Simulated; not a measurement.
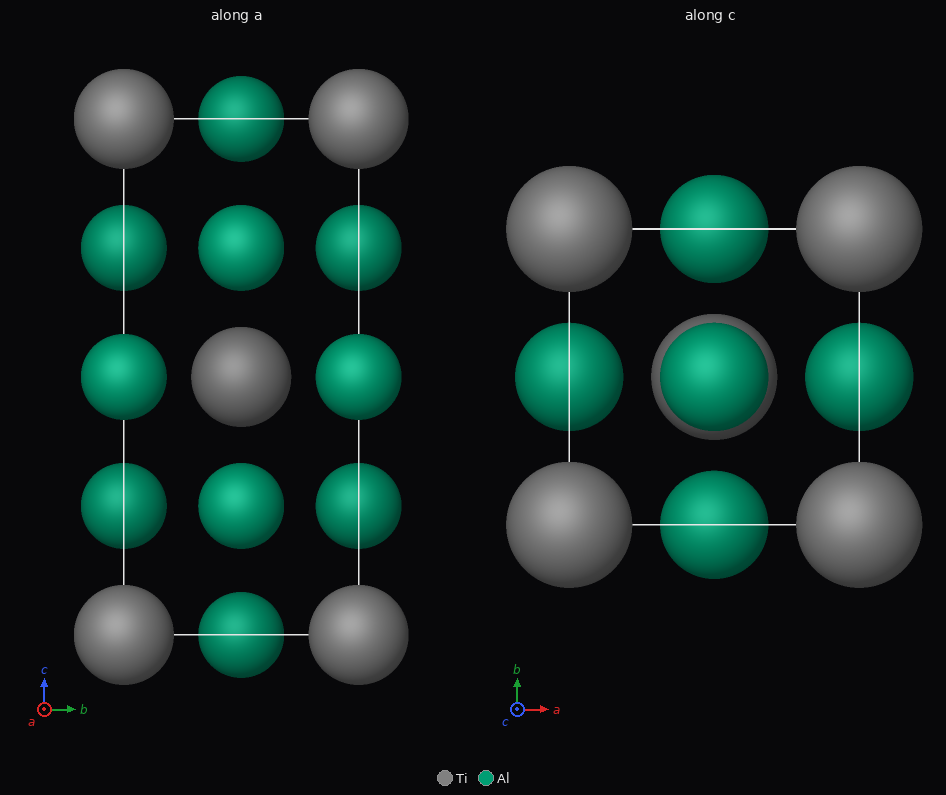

View along the a axis and along the c axis, drawn as a spheres-only model. The edges of the drawn cell (a repeat of the simulation cell) are marked.

TiAl₃, a = 3.82 Å, b = 3.89 Å, c = 8.55 Å, α = 90.00°, β = 90.00°, γ = 90.00°.

Level of theory and settings: unnamed code, DFT PBEsol, scalar-relativistic, plane waves, PAW, a basis cut at 420 eV, k-points about 0.13 Å⁻¹ apart, Gaussian smearing of 0.15 eV, no spin polarisation.

What is the band gap, if any?

No gap: in this calculation bands cross the Fermi level.

What is the pressure at this volume?

The computed pressure is -2.1 GPa (stretched: it would shrink). The stress isn't hydrostatic: its largest component is 3.9 GPa in size.

The model was built from a structure listed in the Materials Project. The cell was then strained or its atoms displaced on purpose. An electronic-structure calculation with the program was run on it.

Timing: the PBEsol single point behind this (4 atoms in its input) took 20 s (wall time) on one thread of Intel Xeon 6975P-C (Granite Rapids), with a peak memory of 0.97 GiB. The host was shared with other jobs. The program was a development build.
